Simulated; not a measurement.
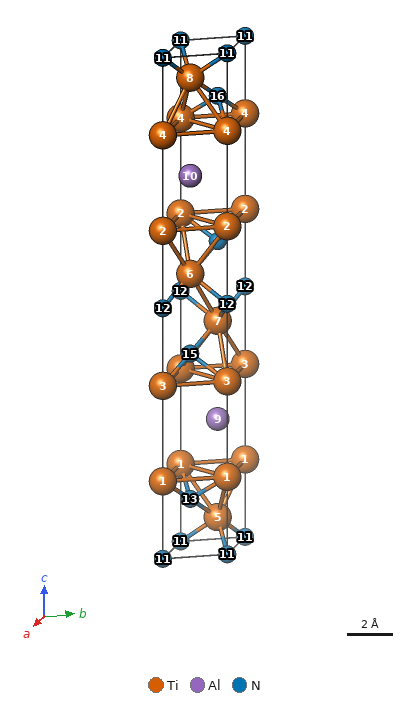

Figure 1. The input geometry (ball-and-stick view of the cell of the calculation, seen slightly off an axis; atoms are numbered from 1 in the order of the input). An atom can appear more than once, as a periodic image.

# Single-point calculation of Ti4AlN3

The run: single-point calculation of Ti4AlN3 (P6₃/mmc, 16 atoms in the cell). Method and program: DFT PBE, scalar-relativistic, plane waves, PAW, no spin polarisation.

The structure derives from an entry of the Crystallography Open Database. Figures and captions count atoms from 1; the log counts them from 0 in places.

**Input file**
```yaml
crystal:
  lattice:
    - [2.991, 0.0, 0.0]
    - [-1.4955, 2.5902819827, 0.0]
    - [0.0, 0.0, 23.396]
  atoms:
    - { symbol: Ti, position: [0.0, 0.0, 0.1547] }
    - { symbol: Ti, position: [0.0, 0.0, 0.6547] }
    - { symbol: Ti, position: [0.0, 0.0, 0.3453] }
    - { symbol: Ti, position: [0.0, 0.0, 0.8453] }
    - { symbol: Ti, position: [0.3333333333, 0.6666666667, 0.0542] }
    - { symbol: Ti, position: [0.6666666667, 0.3333333333, 0.5542] }
    - { symbol: Ti, position: [0.3333333333, 0.6666666667, 0.4458] }
    - { symbol: Ti, position: [0.6666666667, 0.3333333333, 0.9458] }
    - { symbol: Al, position: [0.3333333333, 0.6666666667, 0.25] }
    - { symbol: Al, position: [0.6666666667, 0.3333333333, 0.75] }
    - { symbol: "N", position: [0.0, 0.0, 0.0] }
    - { symbol: "N", position: [0.0, 0.0, 0.5] }
    - { symbol: "N", position: [0.6666666667, 0.3333333333, 0.10496] }
    - { symbol: "N", position: [0.3333333333, 0.6666666667, 0.60496] }
    - { symbol: "N", position: [0.6666666667, 0.3333333333, 0.39504] }
    - { symbol: "N", position: [0.3333333333, 0.6666666667, 0.89504] }
basis:
  ecutwfc: 420
kpoints:
  mp_grid: { grid: [9, 9, 1] }
hamiltonian:
  xc: pbe
scf:
  occupations: { method: gaussian, width: 0.1 }
output:
  forces: true
  stress: true
  eigenvalues: true
```

Run on 4 threads of Intel Xeon @ 2.50GHz (Skylake/Cascade Lake), 189 GiB of memory available, shared host.

Launch command:
```bash
dft run input.yaml --threads 4 --pin off --max-ram 10240MiB --backend cpu --events-out ev --progress --plain --runs-dir out
```

**Output**
```
Engine: dft, x86_64-unknown-linux-gnu
Pseudopotentials: kind: paw
Pseudopotential: Ti, paw, valence charge 12, recommended cutoff 420 eV (normal), Ti.paw
Pseudopotential: Al, paw, valence charge 3, recommended cutoff 420 eV (normal), Al.paw
Pseudopotential: N, paw, valence charge 5, recommended cutoff 420 eV (normal), N.paw
Functional definition: PBE
  parameter kappa = 0.804
  parameter beta = 0.06672455060314922
  exchange = pbe_x(kappa = kappa, mu = beta*pi^2/3)
  correlation = pbe_c(beta = beta)
Crystal: 16 atoms, lattice volume = 181.261 Å³
Basis set: ecut = 420 eV, 3427 PW (Γ), exchange–correlation on 40×40×320 points (8 copies of the dense FFT grid, shifted against one another)
Bands: 82, of which v1, the nominal top of the filled ones, is band 66 counted from 1 (65 counted from 0)
Symmetry: 24 space group operations
Space group: P63/mmc (ITA 194), of the structure as read, at distance tolerance 5.7e-5 Å
k-points: 12 of 81
Non-local potential: Ti, projectors of the file, l = 0: 3, l = 1: 2, l = 2: 3, l = 3: 1
Non-local potential: Al, projectors of the file, l = 0: 2, l = 1: 2, l = 2: 1
Non-local potential: N, projectors of the file, l = 0: 2, l = 1: 2, l = 2: 1
PAW form: soft (Blöchl's): semilocal exchange-correlation on the pseudo side does not see the compensation charge
PAW one-centre angular grid: Ti, 590 points (default); XC on 64 Gauss nodes
PAW one-centre angular grid: Al, 110 points (default); XC on 64 Gauss nodes
PAW one-centre angular grid: N, 110 points (default); XC on 64 Gauss nodes
Initial density: superposition of atomic densities (neutral atoms: chi_scale 0, normalization atom), corrected by the library's trained network
Initial wavefunctions: pseudopotential atomic-orbital guess
Functional: x = pbe(κ = 0.804, μ = 0.2195149727645171), c = pbe(β = 0.06672455060314922)
SCF iter   1: F=—  HF=-23399.840706 eV  |F-HF|=—  |Δ(HF+E_count)|=         —  Δρ=2.53e-3  dr2=4.93e-2  ethr=1.77e-3  ⟨swp⟩=4.8  Hψ=3710  notcnv=0
preconditioner: auto → Kerker (q_TF=auto, 2.588 Å⁻¹)  [metal: Δε(μ)=0.091 eV  Ē_g=7.579 eV  σ=0.100 eV  W_gap=0.48  n_scr=60 (ndim 8)  ℏωp=22.7 eV  f_vac=0.000  D(μ)=4.93/eV (n_scr^D=16)]
SCF iter   2: F=—  HF=-23399.840580 eV  |F-HF|=—  |Δ(HF+E_count)|=   1.27e-4  Δρ=1.12e-3  dr2=7.68e-3  ethr=3.73e-5  ⟨swp⟩=1.9  Hψ=1160  notcnv=0
SCF iter   3: F=—  HF=-23399.840954 eV  |F-HF|=—  |Δ(HF+E_count)|=   3.75e-4  Δρ=3.27e-4  dr2=1.31e-3  ethr=5.82e-6  ⟨swp⟩=1.7  Hψ=929  notcnv=0
SCF iter   4: F=—  HF=-23399.840927 eV  |F-HF|=—  |Δ(HF+E_count)|=   2.76e-5  Δρ=8.43e-5  dr2=1.66e-4  ethr=9.92e-7  ⟨swp⟩=1.6  Hψ=911  notcnv=0
SCF iter   5: F=—  HF=-23399.840923 eV  |F-HF|=—  |Δ(HF+E_count)|=   3.70e-6  Δρ=5.30e-5  dr2=2.21e-5  ethr=1.26e-7  ⟨swp⟩=1.9  Hψ=964  notcnv=0
SCF iter   6: F=—  HF=-23399.840907 eV  |F-HF|=—  |Δ(HF+E_count)|=   1.57e-5  Δρ=1.38e-5  dr2=4.26e-6  ethr=1.68e-8  ⟨swp⟩=2.0  Hψ=1111  notcnv=0
SCF iter   7: F=—  HF=-23399.840907 eV  |F-HF|=—  |Δ(HF+E_count)|=   2.07e-7  Δρ=6.12e-6  dr2=6.03e-7  ethr=3.23e-9  ⟨swp⟩=1.7  Hψ=908  notcnv=0
SCF iter   8: F=-23399.840907 eV  HF=-23399.840907 eV  |F-HF|=3.17e-8  |Δ(HF+E_count)|=   3.05e-8  Δρ=2.11e-6  dr2=3.39e-8  ethr=7.58e-11  ⟨swp⟩=9.2  Hψ=3650  notcnv=0
SCF 1 converged in 8 iterations: F = -23399.840907 eV  dr2 = 3.39e-8
  greatest PAW one-centre occupation: 0.999 electrons in one spin orbital (limit 2), on the Ti atom at site 7 (counted from 0), in its partial waves of l = 0
SCF converged after 8 iterations
Free energy (F): -23399.840907 eV
Harris-Foulkes:  -23399.840907 eV  (|F-HF|=3.17e-8)
Internal energy: -23399.815689 eV  (E = F + TS)
E sigma→0 (E₀):  -23399.828298 eV
Entropy (-TS):   -0.025218 eV (-1.576 meV/atom)
Fermi energy:    14.676046 eV
--- Per-component energies (eV) ---
  E_band       = -1016.270547
  E_kinetic    = 3031.846956
  E_local      = -13015.073205  (includes V_loc(G=0)·N_el)
  E_nonlocal   = 344.737607
  E_hartree    = 5808.439430
  E_xc         = -1234.517029
  E_vxc        = -1512.323198  (∫ρ·V_xc dr)
  E_paw        = -10075.062133  (= ΣΔE_a)
  E_vpaw       = -1482.323058  (= ΣTr[D̂ρ^β])
  E_aug_tail   = 0.001387  (compensation charges beyond the density's cutoff)
  E_ewald      = -8260.188701
  E_smearing   = -0.025218  (= −TS)
  E_closure    = 0.000000  (closes the sum)
  Σ components = -23399.840907   (vs F -23399.840907, Δ=0.00e0)
--- Forces (eV/Å), atoms counted from 1 ---
  atom   1  Ti     0.00000000     0.00000000    -0.19357241
  atom   2  Ti     0.00000000    -0.00000000    -0.19357241
  atom   3  Ti     0.00000000     0.00000000     0.19357241
  atom   4  Ti     0.00000000    -0.00000000     0.19357241
  atom   5  Ti     0.00000000    -0.00000000    -0.22544375
  atom   6  Ti    -0.00000000     0.00000000    -0.22544375
  atom   7  Ti     0.00000000    -0.00000000     0.22544375
  atom   8  Ti    -0.00000000     0.00000000     0.22544375
  atom   9  Al    -0.00000000    -0.00000000     0.00000000
  atom  10  Al     0.00000000     0.00000000     0.00000000
  atom  11  N     -0.00000000     0.00000000     0.00000000
  atom  12  N     -0.00000000    -0.00000000     0.00000000
  atom  13  N     -0.00000000    -0.00000000     0.32010228
  atom  14  N      0.00000000     0.00000000     0.32010228
  atom  15  N     -0.00000000    -0.00000000    -0.32010228
  atom  16  N      0.00000000     0.00000000    -0.32010228
  max |Σ_I F_I| component: 1.67e-16 eV/Å
--- Stress (GPa, compression-positive) ---
        0.559967       0.000000       0.000000
        0.000000       0.559967      -0.000000
        0.000000      -0.000000       1.023998
  P = ⅓ Tr σ = 0.7146 GPa (7.146 kbar)
--- Band table (eV; the first three rows and the last of 12) ---
  k-point 0: bands = ["-43.1111", "-43.1111", "-43.0742", "-43.0742", "-42.3349", "-42.3348", "-42.3348", "-42.3347", "-19.6220", "-19.6218", "-19.3705", "-19.3702", "-19.1688", "-19.1688", "-19.1688", "-19.1688", "-19.1488", "-19.1488", "-19.1488", "-19.1488", "-18.6595", "-18.6564", "-18.6393", "-18.6363", "-18.3942", "-18.3942", "-18.3942", "-18.3942", "-18.3941", "-18.3941", "-18.3941", "-18.3941", "-2.1154", "-2.1133", "-1.4045", "-1.3993", "-0.3816", "-0.3777", "6.1755", "6.2875", "7.0472", "7.3997", "8.2762", "8.7337", "9.4889", "9.4889", "9.4891", "9.4891", "10.1206", "10.1206", "10.1214", "10.1214", "10.4576", "11.0217", "11.7809", "11.7809", "11.7820", "11.7820", "12.0421", "12.5716", "14.0873", "14.3136", "14.3926", "14.3926", "14.3957", "14.3957", "15.0452", "15.0807", "15.0807", "15.0914", "15.0914", "15.1196", "15.5503", "15.5503", "15.5592", "15.5592", "16.0827", "16.1582", "16.2691", "16.2691", "16.3099", "16.3099"]
  k-point 1: bands = ["-43.1022", "-43.1022", "-43.0673", "-43.0673", "-42.3276", "-42.3275", "-42.3275", "-42.3274", "-19.5996", "-19.5995", "-19.3717", "-19.3715", "-19.2229", "-19.2229", "-19.2080", "-19.2080", "-19.1853", "-19.1853", "-19.1582", "-19.1582", "-18.6489", "-18.6459", "-18.6336", "-18.6308", "-18.4476", "-18.4475", "-18.4471", "-18.4470", "-18.4059", "-18.4058", "-18.4058", "-18.4058", "-1.9318", "-1.9301", "-1.3055", "-1.3014", "-0.4023", "-0.3995", "6.4382", "6.5159", "7.2952", "7.5726", "8.3224", "8.7378", "9.4083", "9.5043", "9.5457", "9.5550", "9.5552", "9.6890", "10.1187", "10.1193", "10.8665", "10.9753", "11.0548", "11.1397", "11.5524", "11.5532", "12.2213", "12.4243", "13.9052", "13.9896", "14.2423", "14.5635", "14.6251", "14.6282", "14.6324", "14.7420", "14.9822", "15.1919", "15.1940", "15.2103", "15.6588", "15.6769", "15.8764", "15.9315", "16.0061", "16.0931", "16.1591", "16.2470", "16.2977", "16.3331"]
  k-point 2: bands = ["-43.0792", "-43.0792", "-43.0499", "-43.0499", "-42.3090", "-42.3090", "-42.3090", "-42.3089", "-19.5436", "-19.5436", "-19.4325", "-19.4324", "-19.3646", "-19.3645", "-19.2857", "-19.2857", "-19.2241", "-19.2241", "-19.1843", "-19.1843", "-18.6284", "-18.6262", "-18.6213", "-18.6190", "-18.5785", "-18.5779", "-18.5768", "-18.5764", "-18.4354", "-18.4353", "-18.4353", "-18.4352", "-1.4581", "-1.4571", "-1.0663", "-1.0642", "-0.4513", "-0.4503", "7.1596", "7.1903", "7.8602", "7.9574", "8.4413", "8.7122", "8.7670", "9.1628", "9.2284", "9.3240", "9.6598", "9.6602", "9.9627", "10.0460", "10.0771", "10.0778", "10.7535", "10.8547", "11.1733", "11.1741", "12.3343", "12.5172", "13.1722", "13.3000", "14.0621", "14.2093", "14.3791", "14.5458", "15.0892", "15.1767", "15.2117", "15.2164", "15.6014", "15.6371", "15.8185", "15.8871", "15.9187", "15.9980", "16.0277", "16.1468", "16.4073", "16.4104", "16.4849", "16.5402"]
  k-point 11: bands = ["-43.0159", "-43.0159", "-43.0159", "-43.0159", "-42.2641", "-42.2641", "-42.2641", "-42.2641", "-19.5531", "-19.5531", "-19.5343", "-19.5343", "-19.5343", "-19.5343", "-19.4572", "-19.4572", "-19.3145", "-19.3145", "-19.3145", "-19.3145", "-18.7277", "-18.7277", "-18.7275", "-18.7275", "-18.6687", "-18.6687", "-18.6683", "-18.6683", "-18.5847", "-18.5830", "-18.5829", "-18.5812", "-0.5334", "-0.5334", "-0.5334", "-0.5334", "-0.2416", "-0.2415", "8.2333", "8.2333", "8.2356", "8.2356", "8.5735", "8.5830", "8.5940", "8.6040", "9.2383", "9.2383", "9.2437", "9.2437", "9.6853", "9.6864", "9.7291", "9.7291", "9.7424", "9.7424", "12.0405", "12.0405", "12.4871", "12.4871", "13.0005", "13.0039", "13.3664", "13.3664", "14.2669", "14.2669", "15.3223", "15.3898", "15.5075", "15.5075", "15.8216", "15.8216", "16.0196", "16.0196", "16.0411", "16.3917", "16.4292", "16.4292", "16.4696", "16.6483", "16.6483", "16.8719"]
```

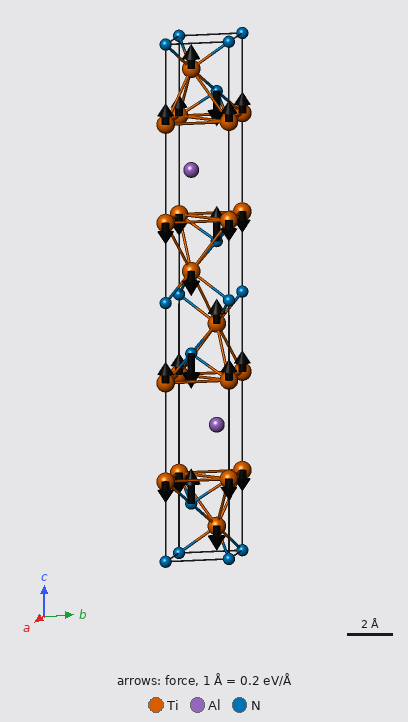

Figure 2. Forces on the atoms as black arrows (ball-and-stick view of the cell of the calculation, seen at an oblique angle). The largest act on N13, N14, N15, N16 (0.32 eV/Å); Ti5, Ti6, Ti7, Ti8 (0.23 eV/Å); Ti1, Ti2, Ti3, Ti4 (0.19 eV/Å). Atoms are counted from 1 in the order of the input and aren't labelled in the picture. The geometry is not a stationary point of this energy.

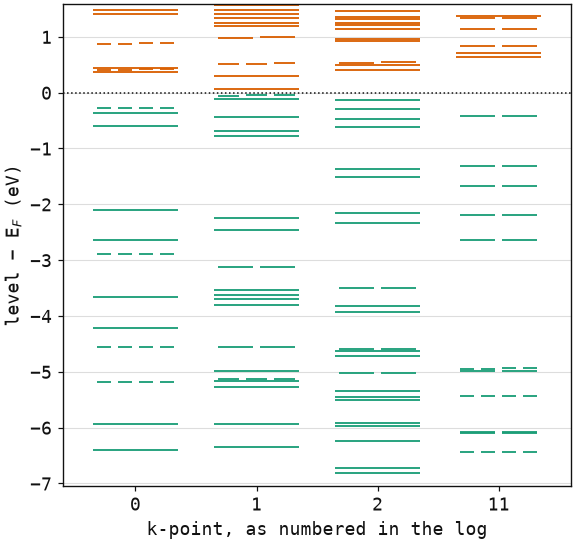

Figure 3. Kohn–Sham levels near the Fermi level (dotted) at the few k-points that the log prints; levels within 0.02 eV of each other stand side by side. The system is metallic on the full mesh.

**Summary**

```json
{"quantity": "outcome", "value": "converged"}
{"quantity": "space group (tolerance 0.01 Å)", "value": "P6₃/mmc (194)"}
{"quantity": "electrons treated", "value": "132"}
{"quantity": "free energy", "value": "−23399.8409 eV"}
{"quantity": "Fermi energy", "value": "14.676 eV"}
{"quantity": "gap on the k-point mesh", "value": "none (metallic)"}
{"quantity": "pressure", "value": "0.71 GPa"}
{"quantity": "largest force (length of the vector)", "value": "0.320 eV/Å"}
{"quantity": "wall time", "value": "8.2 s (CPU time 24 s)"}
{"quantity": "peak memory", "value": "0.73 GiB"}
```
